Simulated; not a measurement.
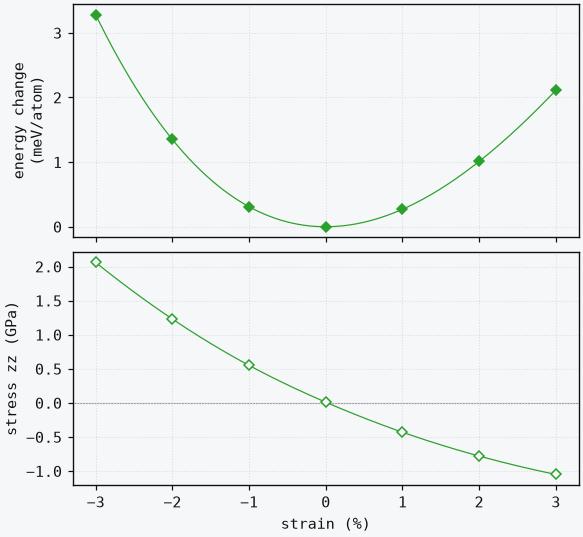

Method: energy, stress and cell of a relaxed crystal along a series of strains, atoms and what the cell freedom names relaxed within the symmetry; stress is positive in compression; plane waves with PAW datasets, Γ-centred k mesh; energies extrapolated to zero smearing. Level: PBE with D3(BJ), no spin polarisation.

```csv
setting,value
wave cutoff,420 eV
k mesh,12×12×4
occupations,Gaussian
smearing width,0.02 eV
strain kind,stretch along c with a and b held
cell freedom,"cell held, only c stretched"
```

Structure:
```
CELL_PARAMETERS angstrom
3.14972 0.00000 0.00000
-1.57486 2.72774 0.00000
0.00000 0.00000 6.64754
ATOMIC_POSITIONS crystal
Mo 0.00000 0.00000 0.00000
S 0.33333 0.66667 0.23567
S 0.33333 0.66667 0.76433
```

Energy change and stress zz against strain for MoS₂, space group P-6m2 (No. 187).

The energy change is 3.28 meV/atom at strain −3 % and 2.11 meV/atom at 3 %; the lowest computed point is at strain 0 % (0.00 meV/atom). The stress zz falls from 2.06 GPa at strain −3 % to −1.05 GPa at 3 %, and changes sign near 0 %.

Wall time of the runs with 3 atoms in the input: PBE+D3(BJ) single point, 5.4 s on one thread of Arm Neoverse V2; PBE+D3(BJ) relaxation (6 runs), 16 to 25 s each on one thread of Intel Xeon Platinum 8259CL (Skylake/Cascade Lake). Each time covers all that its run computed. The hosts were shared, so the times are rough. The program was a development build.
